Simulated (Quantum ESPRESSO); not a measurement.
## Single-point calculation of Ge (part 1 of 3)

- system: Ge (4 atoms in the cell)
- method: Kohn-Sham DFT of a periodic cell, PBEsol, GBRV 1.5 PBEsol, no spin polarisation (Quantum ESPRESSO 7.5)

The structure derives from a Materials Project entry. The volume is scaled by 0.94.

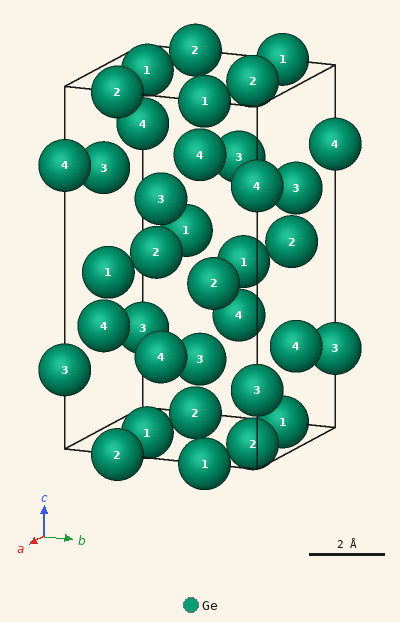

Figure 1. The structure (spheres-only view of the cell 4 times as large as that of the calculation, set on its symmetry axes, seen slightly off an axis; atoms are numbered from 1 in the order of the input). An atom can appear more than once, as a periodic image.

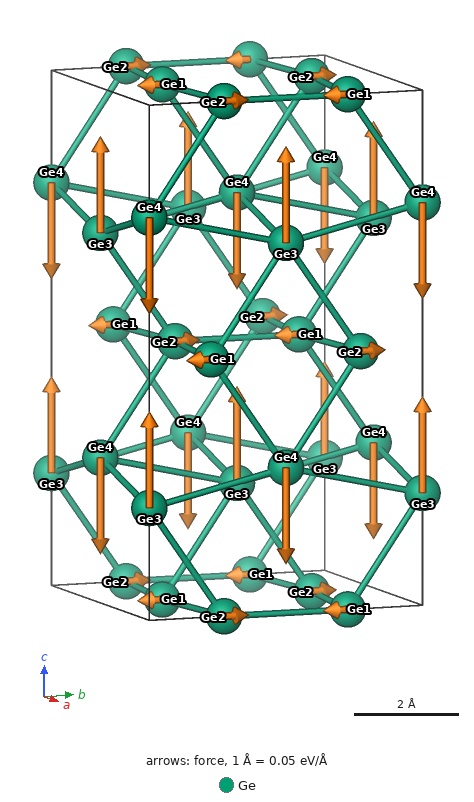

Figure 2. Forces on the atoms as orange arrows (ball-and-stick view of the cell 4 times as large as that of the calculation, set on its symmetry axes, seen slightly off an axis; atoms are numbered from 1 in the order of the input). The largest act on Ge3, Ge4 (0.09 eV/Å). The geometry is not a stationary point of this energy.

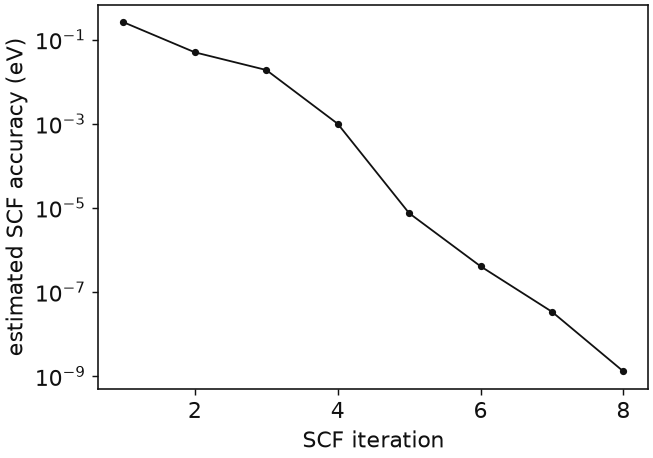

Figure 3. Convergence of the self-consistent field: estimated SCF accuracy against the iteration. The field takes 8 iterations in all.

These pictures come from the run below.

**Input file**
```
&CONTROL
  calculation = 'scf'
  prefix = 'pwscf'
  outdir = './tmp'
  pseudo_dir = './pseudo'
  tprnfor = .true.
  tstress = .true.
  disk_io = 'nowf'
/
&SYSTEM
  ibrav = 0
  nat = 4
  ntyp = 1
  ecutwfc = 45
  ecutrho = 360
  nbnd = 38
  occupations = 'smearing'
  smearing = 'fd'
  degauss = 0.00367493
/
&ELECTRONS
  conv_thr = 8d-10
  electron_maxstep = 120
  mixing_beta = 0.5
/
ATOMIC_SPECIES
Ge    72.6300 ge_pbesol_v1.4.uspp.F.UPF
CELL_PARAMETERS angstrom
   0.0000000000    2.8268308174    5.0112343708
   2.5767983202    0.0000000000    5.0112343708
   2.5767983202    2.8268308174    0.0000000000
ATOMIC_POSITIONS crystal
Ge     0.7264900000    0.2735100000    0.7264900000
Ge     0.2735100000    0.7264900000    0.2735100000
Ge     0.2181330000    0.2181330000    0.7818670000
Ge     0.7818670000    0.7818670000    0.2181330000
K_POINTS automatic
7 7 7 0 0 0
```

Launched with:
```bash
OMP_NUM_THREADS=1 mpirun -n 2 pw.x -nk 2 -in pw.in > pw.out
```

**Log**
```
This program is part of the open-source Quantum ESPRESSO suite
     for quantum simulation of materials; please cite
         "P. Giannozzi et al., J. Phys.:Condens. Matter 21 395502 (2009);
         "P. Giannozzi et al., J. Phys.:Condens. Matter 29 465901 (2017);
         "P. Giannozzi et al., J. Chem. Phys. 152 154105 (2020);
          URL
     in publications or presentations arising from this work. More details at

     Message from routine setup:
     using ibrav=0 with symmetry is DISCOURAGED, use correct ibrav instead

     K-points division:     npool     =       2
     Subspace diagonalization in iterative solution of the eigenvalue problem:
     a serial algorithm will be used

     G-vector sticks info
     --------------------
     sticks:   dense  smooth     PW     G-vecs:    dense   smooth      PW
     Sum        2095    1055    317                56777    20091    3329

     Using Slab Decomposition

     bravais-lattice index     =            0
     lattice parameter (alat)  =      10.8727  a.u.
     unit-cell volume          =     492.6648 (a.u.)^3
     number of atoms/cell      =            4
     number of atomic types    =            1
     number of electrons       =        56.00
     number of Kohn-Sham states=           38
     kinetic-energy cutoff     =      45.0000  Ry
     charge density cutoff     =     360.0000  Ry
     scf convergence threshold =      8.0E-10
     mixing beta               =       0.5000
     number of iterations used =            8  plain     mixing
     Exchange-correlation= SLA  PW   PSX  PSC
                           (   1   4  10   8   0   0   0)

     celldm(1)=  10.872651  celldm(2)=   0.000000  celldm(3)=   0.000000
     celldm(4)=   0.000000  celldm(5)=   0.000000  celldm(6)=   0.000000

     crystal axes: (cart. coord. in units of alat)
               a(1) = (   0.000000   0.491319   0.870980 )
               a(2) = (   0.447862   0.000000   0.870980 )
               a(3) = (   0.447862   0.491319   0.000000 )

     reciprocal axes: (cart. coord. in units 2 pi/alat)
               b(1) = ( -1.116416  1.017670  0.574066 )
               b(2) = (  1.116416 -1.017670  0.574066 )
               b(3) = (  1.116416  1.017670 -0.574066 )

     PseudoPot. # 1 for Ge read from file:
     ge_pbesol_v1.4.uspp.F.UPF
     Pseudo is Ultrasoft + core correction, Zval = 14.0
     Generated by new atomic code, or converted to UPF format
     Using radial grid of  873 points,  6 beta functions with:
                l(1) =   0
                l(2) =   0
                l(3) =   1
                l(4) =   1
                l(5) =   2
                l(6) =   2
     Q(r) pseudized with  8 coefficients,  rinner =    1.400   1.400   1.400
                                                       1.400   1.400

     atomic species   valence    mass     pseudopotential
     Ge               14.00    72.63000     Ge( 1.00)

      8 Sym. Ops., with inversion, found

   Cartesian axes

     site n.     atom                  positions (alat units)
         1        Ge     tau(   1) = (   0.4478616   0.7138762   0.8709799  )
         2        Ge     tau(   2) = (   0.4478616   0.2687611   0.8709799  )
         3        Ge     tau(   3) = (   0.4478616   0.4913186   0.3799789  )
         4        Ge     tau(   4) = (   0.4478616   0.4913186   1.3619809  )

     number of k points=    64  Fermi-Dirac smearing, width (Ry)=  0.0037
                       cart. coord. in units 2pi/alat
        k(    1) = (   0.0000000   0.0000000   0.0000000), wk =   0.0058309
        k(    2) = (   0.1594880   0.1453814  -0.0820094), wk =   0.0466472
        k(    3) = (   0.3189761   0.2907627  -0.1640189), wk =   0.0466472
        k(    4) = (   0.4784641   0.4361441  -0.2460283), wk =   0.0466472
        k(    5) = (   0.3189761   0.0000000   0.0000000), wk =   0.0116618
        k(    6) = (   0.4784641   0.1453814  -0.0820094), wk =   0.0466472
        k(    7) = (   0.6379522   0.2907627  -0.1640189), wk =   0.0466472
        k(    8) = (  -0.3189761  -0.5815254   0.3280377), wk =   0.0466472
        k(    9) = (  -0.1594880  -0.4361441   0.2460283), wk =   0.0466472
        k(   10) = (  -0.0000000  -0.2907627   0.1640189), wk =   0.0233236
        k(   11) = (   0.6379522   0.0000000   0.0000000), wk =   0.0116618
        k(   12) = (   0.7974402   0.1453814  -0.0820094), wk =   0.0466472
        k(   13) = (  -0.1594880  -0.7269068   0.4100472), wk =   0.0466472
        k(   14) = (  -0.0000000  -0.5815254   0.3280377), wk =   0.0233236
        k(   15) = (   0.9569282   0.0000000   0.0000000), wk =   0.0116618
        k(   16) = (  -0.0000000  -0.8722882   0.4920566), wk =   0.0233236
        k(   17) = (   0.0000000   0.2907627   0.0000000), wk =   0.0116618
        k(   18) = (   0.1594880   0.4361441  -0.0820094), wk =   0.0466472
        k(   19) = (   0.3189761   0.5815254  -0.1640189), wk =   0.0466472
        k(   20) = (  -0.6379522  -0.2907627   0.3280377), wk =   0.0466472
        k(   21) = (  -0.4784641  -0.1453814   0.2460283), wk =   0.0466472
        k(   22) = (  -0.3189761  -0.0000000   0.1640189), wk =   0.0233236
        k(   23) = (  -0.0000000   0.0000000   0.1640189), wk =   0.0116618
        k(   24) = (   0.3189761   0.2907627   0.0000000), wk =   0.0233236
        k(   25) = (   0.4784641   0.4361441  -0.0820094), wk =   0.0466472
        k(   26) = (  -0.4784641  -0.4361441   0.4100472), wk =   0.0466472
        k(   27) = (  -0.3189761  -0.2907627   0.3280377), wk =   0.0466472
        k(   28) = (  -0.1594880  -0.1453814   0.2460283), wk =   0.0466472
        k(   29) = (   0.6379522   0.2907627   0.0000000), wk =   0.0233236
        k(   30) = (  -0.3189761  -0.5815254   0.4920566), wk =   0.0466472
        k(   31) = (  -0.1594880  -0.4361441   0.4100472), wk =   0.0466472
        k(   32) = (  -0.0000000  -0.2907627   0.3280377), wk =   0.0233236
        k(   33) = (   0.6379522   0.0000000   0.1640189), wk =   0.0233236
        k(   34) = (  -0.1594880  -0.7269068   0.5740661), wk =   0.0233236
        k(   35) = (  -0.0000000  -0.5815254   0.4920566), wk =   0.0233236
        k(   36) = (  -0.3189761   0.8722882  -0.3280377), wk =   0.0466472
        k(   37) = (  -0.1594880   1.0176695  -0.4100472), wk =   0.0233236
        k(   38) = (  -0.1594880   0.7269068  -0.2460283), wk =   0.0466472
        k(   39) = (   0.0000000   0.8722882  -0.3280377), wk =   0.0233236
        k(   40) = (  -0.0000000   0.5815254  -0.1640189), wk =   0.0233236
        k(   41) = (   0.0000000   0.5815254   0.0000000), wk =   0.0116618
        k(   42) = (   0.1594880   0.7269068  -0.0820094), wk =   0.0466472
        k(   43) = (  -0.7974402  -0.1453814   0.4100472), wk =   0.0466472
        k(   44) = (  -0.6379522  -0.0000000   0.3280377), wk =   0.0233236
        k(   45) = (   0.3189761   0.5815254   0.0000000), wk =   0.0233236
        k(   46) = (  -0.6379522  -0.2907627   0.4920566), wk =   0.0466472
        k(   47) = (  -0.4784641  -0.1453814   0.4100472), wk =   0.0466472
        k(   48) = (  -0.3189761  -0.0000000   0.3280377), wk =   0.0233236
        k(   49) = (  -0.0000000   0.0000000   0.3280377), wk =   0.0116618
        k(   50) = (  -0.4784641  -0.4361441   0.5740661), wk =   0.0233236
        k(   51) = (  -0.3189761  -0.2907627   0.4920566), wk =   0.0466472
        k(   52) = (  -0.1594880  -0.1453814   0.4100472), wk =   0.0466472
        k(   53) = (  -0.1594880  -0.4361441   0.5740661), wk =   0.0233236
        k(   54) = (  -0.0000000  -0.2907627   0.4920566), wk =   0.0233236
        k(   55) = (  -0.1594880   1.0176695  -0.2460283), wk =   0.0233236
        k(   56) = (  -0.0000000   0.8722882  -0.1640189), wk =   0.0233236
        k(   57) = (   0.0000000   0.8722882   0.0000000), wk =   0.0116618
        k(   58) = (  -0.9569282  -0.0000000   0.4920566), wk =   0.0233236
        k(   59) = (  -0.7974402  -0.1453814   0.5740661), wk =   0.0233236
        k(   60) = (  -0.6379522   0.0000000   0.4920566), wk =   0.0233236
        k(   61) = (  -0.4784641  -0.1453814   0.5740661), wk =   0.0233236
        k(   62) = (  -0.3189761  -0.0000000   0.4920566), wk =   0.0233236
        k(   63) = (  -0.0000000   0.0000000   0.4920566), wk =   0.0116618
        k(   64) = (  -0.1594880  -0.1453814   0.5740661), wk =   0.0233236

     Dense  grid:    56777 G-vectors     FFT dimensions: (  72,  72,  45)

     Smooth grid:    20091 G-vectors     FFT dimensions: (  48,  45,  32)

     Initial potential from superposition of free atoms

     starting charge      55.9968, renormalised to      56.0000
     Starting wfcs are   36 randomized atomic wfcs +    2 random wfcs

     Self-consistent Calculation

     iteration #  1     ecut=    45.00 Ry     beta= 0.50
     Davidson diagonalization with overlap
     ethr =  1.00E-02,  avg # of iterations =  3.8

     Threshold (ethr) on eigenvalues was too large:
     Diagonalizing with lowered threshold

     Davidson diagonalization with overlap
     ethr =  3.37E-05,  avg # of iterations =  5.4

     total energy              =    -852.71163167 Ry
     estimated scf accuracy    <       0.01947192 Ry

     iteration #  2     ecut=    45.00 Ry     beta= 0.50
     Davidson diagonalization with overlap
     ethr =  3.48E-05,  avg # of iterations =  1.3

     total energy              =    -852.71262601 Ry
     estimated scf accuracy    <       0.00368564 Ry

     iteration #  3     ecut=    45.00 Ry     beta= 0.50
     Davidson diagonalization with overlap
     ethr =  6.58E-06,  avg # of iterations =  2.3

     total energy              =    -852.71279813 Ry
     estimated scf accuracy    <       0.00136468 Ry

     iteration #  4     ecut=    45.00 Ry     beta= 0.50
     Davidson diagonalization with overlap
     ethr =  2.44E-06,  avg # of iterations =  2.5

     total energy              =    -852.71300488 Ry
     estimated scf accuracy    <       0.00007542 Ry

     iteration #  5     ecut=    45.00 Ry     beta= 0.50
     Davidson diagonalization with overlap
     ethr =  1.35E-07,  avg # of iterations =  1.0

     total energy              =    -852.71301093 Ry
     estimated scf accuracy    <       0.00000055 Ry

     iteration #  6     ecut=    45.00 Ry     beta= 0.50
     Davidson diagonalization with overlap
     ethr =  9.86E-10,  avg # of iterations =  2.9

     total energy              =    -852.71301111 Ry
     estimated scf accuracy    <       0.00000003 Ry

     iteration #  7     ecut=    45.00 Ry     beta= 0.50
     Davidson diagonalization with overlap
     ethr =  5.36E-11,  avg # of iterations =  2.5

     total energy              =    -852.71301112 Ry
     estimated scf accuracy    <          2.5E-09 Ry

     iteration #  8     ecut=    45.00 Ry     beta= 0.50
     Davidson diagonalization with overlap
     ethr =  4.38E-12,  avg # of iterations =  2.0

     End of self-consistent calculation

          k = 0.0000 0.0000 0.0000 (  2509 PWs)   bands (ev):

   -13.6388 -13.5743 -13.5316 -13.5312 -13.5204 -13.5075 -13.5050 -13.4973
   -13.4581 -13.4501 -13.4229 -13.4216 -13.3726 -13.3690 -13.3625 -13.3392
   -13.3386 -13.3370 -13.2962 -13.2487  -2.3289   2.6270   4.6632   7.5810
     8.4027   8.6540   9.0374   9.1820   9.4369  13.9516  14.7112  15.4420
    17.7858  18.5561  18.7371  18.9809  19.4991  19.9141

          k = 0.1595 0.1454-0.0820 (  2535 PWs)   bands (ev):

   -13.6248 -13.5676 -13.5316 -13.5228 -13.5127 -13.5112 -13.5063 -13.4830
   -13.4559 -13.4473 -13.4266 -13.4154 -13.3743 -13.3737 -13.3683 -13.3480
   -13.3465 -13.3412 -13.3013 -13.2634  -2.0926   2.5545   4.9319   6.0269
     7.0376   8.8937   9.4295  10.1737  10.6629  14.2165  14.9500  15.8122
    16.8563  17.3389  18.1839  18.6925  18.9114  20.6975

          k = 0.3190 0.2908-0.1640 (  2513 PWs)   bands (ev):
```

The PBEsol single point behind this (4 atoms in its input) needed 59 s on 2 MPI ranks of Arm Neoverse V1. The host was shared with other jobs, which can slow a run.
